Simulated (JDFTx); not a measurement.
Run report: TiTe2, geometry relaxation (part 3 of 3)

The same run, continued: TiTe2 (P-3m1, 3 atoms in the cell); Kohn-Sham DFT of a periodic cell, PBEsol, PseudoDojo-SR-PBEsol-0.4.1-standard, no spin polarisation (JDFTx 1.7.0 (patched build)); cutoff 1142.88 eV, 5×5×3 k-mesh, fermi-dirac of 0.05 eV. The structure derives from an entry of the Crystallography Open Database.

Geometry of the input (Å; fractional positions):
```
3.7770  0.0000  0.0000
-1.8885  3.2710  0.0000
0.0000  0.0000  6.4980
Te 0.3333  0.6667  0.7372
Te 0.6667  0.3333  0.2628
Ti 0.0000  0.0000  0.0000
```

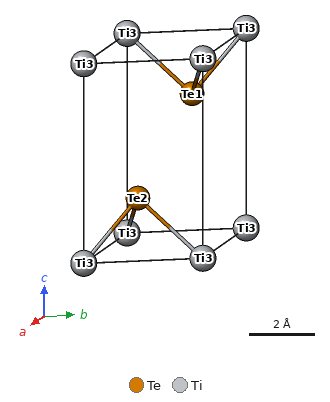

**Figure 1.** The geometry at step 7 of the log (ball-and-stick view of the cell of the calculation, seen slightly off an axis; atoms are numbered from 1 in the order of the input).

Log, continued:
```
# Ionic positions in cartesian coordinates:
ion Te  -0.000000000032329   4.058409350064597   8.868184397629333 1
ion Te   3.514685596072453   2.029204675032731   3.223705115020473 1
ion Ti  -0.000000000000000  -0.000000000000000  -0.000000000000000 1

# Forces in Cartesian coordinates:
force Te  -0.000000000000000  -0.000000000000000   0.000371426757751 1
force Te   0.000000000000000   0.000000000000000  -0.000371426757751 1
force Ti   0.000000000000000   0.000000000000000  -0.000000000000000 1

# Energy components:
   Eewald =     -162.4744478746366951
       EH =       65.3480038978169659
     Eloc =     -192.6871375761670038
      Enl =      -58.7523727025079268
      Exc =      -57.4547127370712332
 Exc_core =       23.6763875253363523
       KE =      137.2835912867043078
-------------------------------------
     Etot =     -245.0606881805253181
       TS =        0.0004874123814438
-------------------------------------
        F =     -245.0611755929067499

LatticeMinimize: Iter:   8  F: -245.061175592906750  |grad|_K:  7.386e-04  alpha:  1.000e+00  linmin: -7.563e-02

#--- Lowdin population analysis ---
# oxidation-state Te -0.144 -0.144
# oxidation-state Ti +0.479

-------- Electronic minimization -----------
Will mix electronic density at each iteration.
	FillingsUpdate:  mu: +0.406061728  nElectrons: 44.000000
	FillingsUpdate:  mu: +0.405344559  nElectrons: 44.000000
SCF: Cycle:  0   F: -245.061117982769019   dF: +4.865e-05   |Residual|: 2.960e-03   |deigs|: 7.402e-06
	FillingsUpdate:  mu: +0.405978289  nElectrons: 44.000000
SCF: Cycle:  1   F: -245.061077582434052   dF: +4.040e-05   |Residual|: 5.092e-03   |deigs|: 8.488e-04
	FillingsUpdate:  mu: +0.405590745  nElectrons: 44.000000
[... 5 further cycles ...]
SCF: Cycle:  7   F: -245.061178192723361   dF: -8.021e-10   |Residual|: 4.097e-06   |deigs|: 1.982e-06
	FillingsUpdate:  mu: +0.405591166  nElectrons: 44.000000
SCF: Cycle:  8   F: -245.061178192878003   dF: -1.546e-10   |Residual|: 1.119e-06   |deigs|: 1.894e-07
SCF: Converged (|Delta E|<1.000000e-09 for 2 iters).

Setting wave functions to eigenvectors of Hamiltonian
# Lattice vectors:
R =
[      7.03182     -3.51591            0  ]
[  8.45879e-13      6.08973            0  ]
[            0            0      12.0937  ]
unit cell volume = 517.874

# Strain tensor in Cartesian coordinates:
[   -0.0148064  1.18461e-13            0  ]
[  1.18512e-13   -0.0148064            0  ]
[            0            0   -0.0151274  ]

# Stress tensor in Cartesian coordinates [Eh/a0^3]:
[ -3.68128e-06            0            0  ]
[            0 -3.68128e-06            0  ]
[            0            0  3.27167e-06  ]

# Ionic positions in cartesian coordinates:
ion Te  -0.000000000032352   4.059820442584343   8.874702554979075 1
ion Te   3.515907638041607   2.029910221292594   3.218981299642111 1
ion Ti  -0.000000000000000  -0.000000000000000  -0.000000000000000 1

# Forces in Cartesian coordinates:
force Te   0.000000000000000   0.000000000000000  -0.000045245787376 1
force Te  -0.000000000000000  -0.000000000000000   0.000045245787374 1
force Ti   0.000000000000000   0.000000000000000  -0.000000000000000 1

# Energy components:
   Eewald =     -162.3440387643470046
       EH =       65.4552939319019060
     Eloc =     -192.9254108223236130
      Enl =      -58.7516364812082230
      Exc =      -57.4548307773262508
 Exc_core =       23.6763874739602294
       KE =      137.2835441988358127
-------------------------------------
     Etot =     -245.0606912405071114
       TS =        0.0004869523708814
-------------------------------------
        F =     -245.0611781928780033

LatticeMinimize: Iter:   9  F: -245.061178192878003  |grad|_K:  3.958e-04  alpha:  1.000e+00  linmin: -2.570e-02

#--- Lowdin population analysis ---
# oxidation-state Te -0.144 -0.144
# oxidation-state Ti +0.479

-------- Electronic minimization -----------
Will mix electronic density at each iteration.
	FillingsUpdate:  mu: +0.405591166  nElectrons: 44.000000
	FillingsUpdate:  mu: +0.405501492  nElectrons: 44.000000
SCF: Cycle:  0   F: -245.061179076670783   dF: +4.789e-08   |Residual|: 2.487e-04   |deigs|: 1.676e-07
	FillingsUpdate:  mu: +0.405450659  nElectrons: 44.000000
SCF: Cycle:  1   F: -245.061178919771947   dF: +1.569e-07   |Residual|: 4.302e-04   |deigs|: 6.793e-05
	FillingsUpdate:  mu: +0.405483193  nElectrons: 44.000000
[... 2 further cycles ...]
SCF: Cycle:  4   F: -245.061179579302717   dF: -7.325e-10   |Residual|: 1.229e-05   |deigs|: 1.560e-06
	FillingsUpdate:  mu: +0.405483203  nElectrons: 44.000000
SCF: Cycle:  5   F: -245.061179579490869   dF: -1.882e-10   |Residual|: 2.105e-06   |deigs|: 1.376e-06
SCF: Converged (|Delta E|<1.000000e-09 for 2 iters).

Setting wave functions to eigenvectors of Hamiltonian
# Lattice vectors:
R =
[      7.03367     -3.51683            0  ]
[  8.31577e-13      6.09133            0  ]
[            0            0        12.09  ]
unit cell volume = 517.99

# Strain tensor in Cartesian coordinates:
[   -0.0145471  1.16498e-13            0  ]
[  1.16508e-13   -0.0145471            0  ]
[            0            0   -0.0154245  ]

# Stress tensor in Cartesian coordinates [Eh/a0^3]:
[ -2.48774e-06            0            0  ]
[            0 -2.48774e-06            0  ]
[            0            0  3.36581e-06  ]

# Ionic positions in cartesian coordinates:
ion Te  -0.000000000032369   4.060888909403250   8.871423250011421 1
ion Te   3.516832957449855   2.030444454702040   3.218612613886947 1
ion Ti  -0.000000000000000  -0.000000000000000  -0.000000000000000 1

# Forces in Cartesian coordinates:
force Te  -0.000000000000000   0.000000000000000  -0.000001823297770 1
force Te   0.000000000000000  -0.000000000000000   0.000001823297769 1
force Ti   0.000000000000000   0.000000000000000  -0.000000000000000 1

# Energy components:
   Eewald =     -162.3451703260427053
       EH =       65.4486174851025311
     Eloc =     -192.9170763702426541
      Enl =      -58.7517505508413080
      Exc =      -57.4544872601138863
 Exc_core =       23.6763874839742030
       KE =      137.2827863105606241
-------------------------------------
     Etot =     -245.0606932276031387
       TS =        0.0004863518877267
-------------------------------------
        F =     -245.0611795794908687

LatticeMinimize: Iter:  10  F: -245.061179579490869  |grad|_K:  3.094e-04  alpha:  1.000e+00  linmin: -4.893e-01

#--- Lowdin population analysis ---
# oxidation-state Te -0.144 -0.144
# oxidation-state Ti +0.479

-------- Electronic minimization -----------
Will mix electronic density at each iteration.
	FillingsUpdate:  mu: +0.405483203  nElectrons: 44.000000
	FillingsUpdate:  mu: +0.405374095  nElectrons: 44.000000
SCF: Cycle:  0   F: -245.061181238611795   dF: -1.076e-06   |Residual|: 1.527e-04   |deigs|: 3.002e-07
	FillingsUpdate:  mu: +0.405379194  nElectrons: 44.000000
SCF: Cycle:  1   F: -245.061181283960224   dF: -4.535e-08   |Residual|: 7.478e-05   |deigs|: 7.963e-06
	FillingsUpdate:  mu: +0.405371803  nElectrons: 44.000000
[... 2 further cycles ...]
SCF: Cycle:  4   F: -245.061181306361647   dF: -2.130e-10   |Residual|: 1.049e-05   |deigs|: 4.987e-07
	FillingsUpdate:  mu: +0.405377139  nElectrons: 44.000000
SCF: Cycle:  5   F: -245.061181306449583   dF: -8.794e-11   |Residual|: 2.375e-06   |deigs|: 1.133e-06
SCF: Converged (|Delta E|<1.000000e-09 for 2 iters).

Setting wave functions to eigenvectors of Hamiltonian
# Lattice vectors:
R =
[      7.03687     -3.51844            0  ]
[  8.06776e-13      6.09411            0  ]
[            0            0      12.0823  ]
unit cell volume = 518.131

# Strain tensor in Cartesian coordinates:
[   -0.0140978  1.13116e-13            0  ]
[  1.13034e-13   -0.0140978            0  ]
[            0            0   -0.0160537  ]

# Stress tensor in Cartesian coordinates [Eh/a0^3]:
[ -9.73846e-07            0            0  ]
[            0 -9.73846e-07            0  ]
[            0            0  2.13154e-06  ]

# Ionic positions in cartesian coordinates:
ion Te  -0.000000000032398   4.062740287687318   8.865737111227117 1
ion Te   3.518436298075826   2.031370143844062   3.216572794055569 1
ion Ti  -0.000000000000000  -0.000000000000000  -0.000000000000000 1

# Forces in Cartesian coordinates:
force Te   0.000000000000000   0.000000000000000  -0.000060283354766 1
force Te  -0.000000000000000  -0.000000000000000   0.000060283354766 1
force Ti   0.000000000000000   0.000000000000000  -0.000000000000000 1

# Energy components:
   Eewald =     -162.3371067390739881
       EH =       65.4494600718352757
     Eloc =     -192.9256073900153865
      Enl =      -58.7517526380708119
      Exc =      -57.4542110589959165
 Exc_core =       23.6763874864569068
       KE =      137.2821343951269739
-------------------------------------
     Etot =     -245.0606958727368863
       TS =        0.0004854337127008
-------------------------------------
        F =     -245.0611813064495834

LatticeMinimize: Iter:  11  F: -245.061181306449583  |grad|_K:  1.824e-04  alpha:  1.000e+00  linmin: -9.760e-01

#--- Lowdin population analysis ---
# oxidation-state Te -0.144 -0.144
# oxidation-state Ti +0.480

-------- Electronic minimization -----------
Will mix electronic density at each iteration.
	FillingsUpdate:  mu: +0.405377139  nElectrons: 44.000000
	FillingsUpdate:  mu: +0.405735324  nElectrons: 44.000000
SCF: Cycle:  0   F: -245.061178517566077   dF: +2.294e-06   |Residual|: 6.902e-04   |deigs|: 4.016e-07
	FillingsUpdate:  mu: +0.405588799  nElectrons: 44.000000
SCF: Cycle:  1   F: -245.061177036853195   dF: +1.481e-06   |Residual|: 1.162e-03   |deigs|: 1.942e-04
	FillingsUpdate:  mu: +0.405679083  nElectrons: 44.000000
[... 3 further cycles ...]
SCF: Cycle:  5   F: -245.061182076361206   dF: -9.611e-10   |Residual|: 4.939e-06   |deigs|: 3.247e-06
	FillingsUpdate:  mu: +0.405676856  nElectrons: 44.000000
SCF: Cycle:  6   F: -245.061182076454287   dF: -9.308e-11   |Residual|: 3.219e-06   |deigs|: 3.235e-07
SCF: Converged (|Delta E|<1.000000e-09 for 2 iters).

Setting wave functions to eigenvectors of Hamiltonian
# Lattice vectors:
R =
[      7.03819      -3.5191            0  ]
[  7.96565e-13      6.09525            0  ]
[            0            0      12.0727  ]
unit cell volume = 517.915

# Strain tensor in Cartesian coordinates:
[   -0.0139131  1.11767e-13            0  ]
[  1.11603e-13   -0.0139131            0  ]
[            0            0   -0.0168338  ]

# Stress tensor in Cartesian coordinates [Eh/a0^3]:
[ -8.98776e-07            0            0  ]
[            0 -8.98776e-07            0  ]
[            0            0  7.49047e-08  ]

# Ionic positions in cartesian coordinates:
ion Te  -0.000000000032409   4.063501516170530   8.857955552832541 1
ion Te   3.519095541280353   2.031750758085663   3.214775460226999 1
ion Ti  -0.000000000000000  -0.000000000000000  -0.000000000000000 1

# Forces in Cartesian coordinates:
force Te  -0.000000000000000  -0.000000000000000  -0.000125521740932 1
force Te   0.000000000000000  -0.000000000000000   0.000125521740932 1
force Ti  -0.000000000000000  -0.000000000000000   0.000000000000000 1

# Energy components:
   Eewald =     -162.3778687773215381
       EH =       65.4188131606610455
     Eloc =     -192.8545595423703389
      Enl =      -58.7517788277253885
      Exc =      -57.4545047998905218
 Exc_core =       23.6763874846079929
       KE =      137.2828142063703467
-------------------------------------
     Etot =     -245.0606970956684449
       TS =        0.0004849807858358
-------------------------------------
        F =     -245.0611820764542870

LatticeMinimize: Iter:  12  F: -245.061182076454287  |grad|_K:  1.951e-04  alpha:  1.000e+00  linmin: -4.264e-01

#--- Lowdin population analysis ---
# oxidation-state Te -0.144 -0.144
# oxidation-state Ti +0.480

-------- Electronic minimization -----------
Will mix electronic density at each iteration.
	FillingsUpdate:  mu: +0.405676856  nElectrons: 44.000000
	FillingsUpdate:  mu: +0.406099047  nElectrons: 44.000000
SCF: Cycle:  0   F: -245.061169311544148   dF: +1.043e-05   |Residual|: 1.347e-03   |deigs|: 1.374e-06
	FillingsUpdate:  mu: +0.405809725  nElectrons: 44.000000
SCF: Cycle:  1   F: -245.061162270172588   dF: +7.041e-06   |Residual|: 2.308e-03   |deigs|: 3.846e-04
	FillingsUpdate:  mu: +0.405987463  nElectrons: 44.000000
[... 4 further cycles ...]
SCF: Cycle:  6   F: -245.061182456348689   dF: -3.164e-10   |Residual|: 6.247e-06   |deigs|: 5.953e-07
	FillingsUpdate:  mu: +0.405984680  nElectrons: 44.000000
SCF: Cycle:  7   F: -245.061182456486108   dF: -1.374e-10   |Residual|: 2.071e-06   |deigs|: 1.021e-06
SCF: Converged (|Delta E|<1.000000e-09 for 2 iters).

Setting wave functions to eigenvectors of Hamiltonian
# Lattice vectors:
R =
[      7.03922     -3.51961            0  ]
[  7.88621e-13      6.09614            0  ]
[            0            0      12.0637  ]
unit cell volume = 517.68

# Strain tensor in Cartesian coordinates:
[   -0.0137695  1.10604e-13            0  ]
[   1.1049e-13   -0.0137695            0  ]
[            0            0   -0.0175659  ]

# Stress tensor in Cartesian coordinates [Eh/a0^3]:
[ -2.45031e-07            0            0  ]
[            0 -2.45031e-07            0  ]
[            0            0  -5.2356e-07  ]

# Ionic positions in cartesian coordinates:
ion Te  -0.000000000032419   4.064093356729681   8.849235121613541 1
ion Te   3.519608090239552   2.032046678365234   3.214505602319860 1
ion Ti  -0.000000000000000  -0.000000000000000  -0.000000000000000 1

# Forces in Cartesian coordinates:
force Te  -0.000000000000000   0.000000000000000  -0.000050268662498 1
force Te  -0.000000000000000  -0.000000000000000   0.000050268662498 1
force Ti   0.000000000000000   0.000000000000000  -0.000000000000000 1

# Energy components:
   Eewald =     -162.4424697660375614
       EH =       65.3658858976256880
     Eloc =     -192.7369998330260898
      Enl =      -58.7520341078352644
      Exc =      -57.4545815019705515
 Exc_core =       23.6763874786032531
       KE =      137.2831138689634258
-------------------------------------
     Etot =     -245.0606979636770575
       TS =        0.0004844928090422
-------------------------------------
        F =     -245.0611824564861081

LatticeMinimize: Iter:  13  F: -245.061182456486108  |grad|_K:  8.151e-05  alpha:  1.000e+00  linmin: -4.728e-02
LatticeMinimize: Converged (|Delta F|<1.000000e-06 for 2 iters).

#--- Lowdin population analysis ---
# oxidation-state Te -0.144 -0.144
# oxidation-state Ti +0.480

Dumping 'run.eigStats' ...
	eMin: -1.692657 at state 1 ( [ +0.000000 +0.000000 +0.333333 ] spin 0 )
	HOMO: +0.403645 at state 2 ( [ +0.000000 +0.200000 +0.000000 ] spin 0 )
	mu  : +0.405985
	LUMO: +0.408399 at state 6 ( [ +0.000000 +0.400000 +0.333333 ] spin 0 )
	eMax: +0.698717 at state 0 ( [ +0.000000 +0.000000 +0.000000 ] spin 0 )
	HOMO-LUMO gap: +0.004755
	Optical gap  : +0.012781 at state 2 ( [ +0.000000 +0.200000 +0.000000 ] spin 0 )
Done!
```

Trajectory as extended XYZ (Å, eV, eV/Å), 14 frames, from step=0 to step=13:
```
3
Lattice="3.7770 0.0000 0.0000 -1.8885 3.2710 0.0000 0.0000 0.0000 6.4980" Properties=species:S:1:pos:R:3:forces:R:3 step=0 energy=-6668.43341
Te    0.0000    2.1807    4.7903    0.0000   0.0000   0.1564
Te    1.8885    1.0903    1.7077    0.0000   0.0000  -0.1564
Ti    0.0000    0.0000    0.0000    0.0000   0.0000   0.0000
3
Lattice="3.7700 0.0000 0.0000 -1.8850 3.2649 0.0000 0.0000 0.0000 6.4873" Properties=species:S:1:pos:R:3:forces:R:3 step=1 energy=-6668.43969
Te    0.0000    2.1766    4.7873    0.0000   0.0000   0.0701
Te    1.8850    1.0883    1.7000    0.0000   0.0000  -0.0701
Ti    0.0000    0.0000    0.0000    0.0000   0.0000   0.0000
3
Lattice="3.7552 0.0000 0.0000 -1.8776 3.2521 0.0000 0.0000 0.0000 6.4686" Properties=species:S:1:pos:R:3:forces:R:3 step=2 energy=-6668.44672
Te    0.0000    2.1681    4.7771    0.0000   0.0000  -0.0492
Te    1.8776    1.0840    1.6914    0.0000   0.0000   0.0492
Ti    0.0000    0.0000    0.0000    0.0000   0.0000   0.0000
3
Lattice="3.7435 0.0000 0.0000 -1.8717 3.2419 0.0000 0.0000 0.0000 6.4556" Properties=species:S:1:pos:R:3:forces:R:3 step=3 energy=-6668.44980
Te    0.0000    2.1613    4.7653    0.0000   0.0000  -0.0914
Te    1.8717    1.0806    1.6904    0.0000   0.0000   0.0914
Ti    0.0000    0.0000    0.0000    0.0000   0.0000   0.0000
3
Lattice="3.7241 0.0000 0.0000 -1.8621 3.2252 0.0000 0.0000 0.0000 6.4333" Properties=species:S:1:pos:R:3:forces:R:3 step=4 energy=-6668.45198
Te    0.0000    2.1501    4.7416    0.0000   0.0000  -0.1323
Te    1.8621    1.0751    1.6916    0.0000   0.0000   0.1323
Ti    0.0000    0.0000    0.0000    0.0000   0.0000   0.0000
3
Lattice="3.7173 0.0000 0.0000 -1.8587 3.2193 0.0000 0.0000 0.0000 6.4240" Properties=species:S:1:pos:R:3:forces:R:3 step=5 energy=-6668.45219
Te    0.0000    2.1462    4.7304    0.0000   0.0000  -0.1305
Te    1.8587    1.0731    1.6936    0.0000   0.0000   0.1305
Ti    0.0000    0.0000    0.0000    0.0000   0.0000   0.0000
3
Lattice="3.7104 0.0000 0.0000 -1.8552 3.2133 0.0000 0.0000 0.0000 6.4097" Properties=species:S:1:pos:R:3:forces:R:3 step=6 energy=-6668.45257
Te    0.0000    2.1422    4.7116    0.0000   0.0000  -0.0987
Te    1.8552    1.0711    1.6981    0.0000   0.0000   0.0987
Ti    0.0000    0.0000    0.0000    0.0000   0.0000   0.0000
3
Lattice="3.7200 0.0000 0.0000 -1.8600 3.2216 0.0000 0.0000 0.0000 6.3903" Properties=species:S:1:pos:R:3:forces:R:3 step=7 energy=-6668.45356
Te    0.0000    2.1478    4.6779    0.0000   0.0000   0.0909
Te    1.8600    1.0739    1.7124    0.0000   0.0000  -0.0909
Ti    0.0000    0.0000    0.0000    0.0000   0.0000   0.0000
3
Lattice="3.7198 0.0000 0.0000 -1.8599 3.2214 0.0000 0.0000 0.0000 6.3988" Properties=species:S:1:pos:R:3:forces:R:3 step=8 energy=-6668.45430
Te    0.0000    2.1476    4.6928    0.0000   0.0000   0.0191
Te    1.8599    1.0738    1.7059    0.0000   0.0000  -0.0191
Ti    0.0000    0.0000    0.0000    0.0000   0.0000   0.0000
3
Lattice="3.7211 0.0000 0.0000 -1.8605 3.2225 0.0000 0.0000 0.0000 6.3997" Properties=species:S:1:pos:R:3:forces:R:3 step=9 energy=-6668.45437
Te    0.0000    2.1484    4.6963    0.0000   0.0000  -0.0023
Te    1.8605    1.0742    1.7034    0.0000   0.0000   0.0023
Ti    0.0000    0.0000    0.0000    0.0000   0.0000   0.0000
3
Lattice="3.7221 0.0000 0.0000 -1.8610 3.2234 0.0000 0.0000 0.0000 6.3978" Properties=species:S:1:pos:R:3:forces:R:3 step=10 energy=-6668.45441
Te    0.0000    2.1489    4.6946    0.0000   0.0000  -0.0001
Te    1.8610    1.0745    1.7032    0.0000   0.0000   0.0001
Ti    0.0000    0.0000    0.0000    0.0000   0.0000   0.0000
3
Lattice="3.7238 0.0000 0.0000 -1.8619 3.2249 0.0000 0.0000 0.0000 6.3937" Properties=species:S:1:pos:R:3:forces:R:3 step=11 energy=-6668.45446
Te    0.0000    2.1499    4.6915    0.0000   0.0000  -0.0031
Te    1.8619    1.0750    1.7021    0.0000   0.0000   0.0031
Ti    0.0000    0.0000    0.0000    0.0000   0.0000   0.0000
3
Lattice="3.7244 0.0000 0.0000 -1.8622 3.2255 0.0000 0.0000 0.0000 6.3886" Properties=species:S:1:pos:R:3:forces:R:3 step=12 energy=-6668.45448
Te    0.0000    2.1503    4.6874    0.0000   0.0000  -0.0065
Te    1.8622    1.0752    1.7012    0.0000   0.0000   0.0065
Ti    0.0000    0.0000    0.0000    0.0000   0.0000   0.0000
3
Lattice="3.7250 0.0000 0.0000 -1.8625 3.2259 0.0000 0.0000 0.0000 6.3838" Properties=species:S:1:pos:R:3:forces:R:3 step=13 energy=-6668.45449
Te    0.0000    2.1506    4.6828    0.0000   0.0000  -0.0026
Te    1.8625    1.0753    1.7010    0.0000   0.0000   0.0026
Ti    0.0000    0.0000    0.0000    0.0000   0.0000   0.0000
```

Key numbers:

```tsv
quantity	value
outcome	converged
space group (tolerance 0.01 Å)	P-3m1 (164)
electrons treated	44
free energy	−6668.4545 eV
Fermi energy	11.047 eV
gap on the k-point mesh	none (metallic)
pressure	0.01 GPa
final volume	76.71 Å³
largest force (length of the vector) at the end	0.003 eV/Å
final cell	a = 3.725 Å, b = 3.725 Å, c = 6.384 Å, α = 90.00°, β = 90.00°, γ = 120.00°
hardware	1 thread of Intel Xeon @ 2.70GHz, 189 GiB of memory available, shared host
```

Remarks:

Points of doubt noted for this run: coarse mesh.
